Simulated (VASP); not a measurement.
System: NbC, space group Fm-3m (No. 225).

Structure:
```yaml
crystal:
  lattice:
    - [0.00000, 2.24166, 2.24166]
    - [2.24166, 0.00000, 2.24166]
    - [2.24166, 2.24166, 0.00000]
  atoms:
    - { symbol: Nb, position: [0.00000, 0.00000, 0.00000] }
    - { symbol: C, position: [0.50000, 0.50000, 0.50000] }
```

Calculation (VASP 6.6.1): plane-wave DFT, no spin polarisation; elastic constants in Voigt order on the axes of the given cell. Level: PBE.

- k mesh: 16×16×16
- occupations: Gaussian
- smearing width: 0.3 eV
- potentials: VASP PAW PBE potentials, recommended
- wave cutoff: 520 eV

What does the calculation give for the Young's modulus as a surface whose radius and colour give its value in each direction?

Over all directions E runs from 433 to 625 GPa, a ratio of 1.44. E is 625 GPa along x, y and z alike, and 433 GPa along the body diagonal x + y + z. The Hill averages are K = 300 GPa and G = 207 GPa; K/G = 1.45.

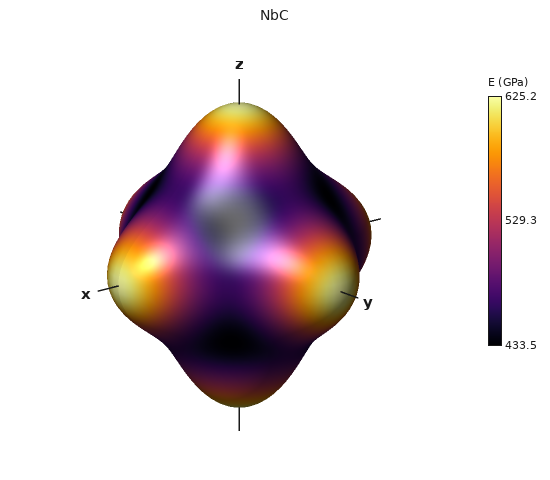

Cost: the PBE single point behind this (2 atoms in its input) took 37 min of wall time on one MPI rank of Intel Xeon 6975P-C (Granite Rapids). Launch command: `mpirun -np 1 vasp_std > vasp.out`. The host was shared, so the time is rough.
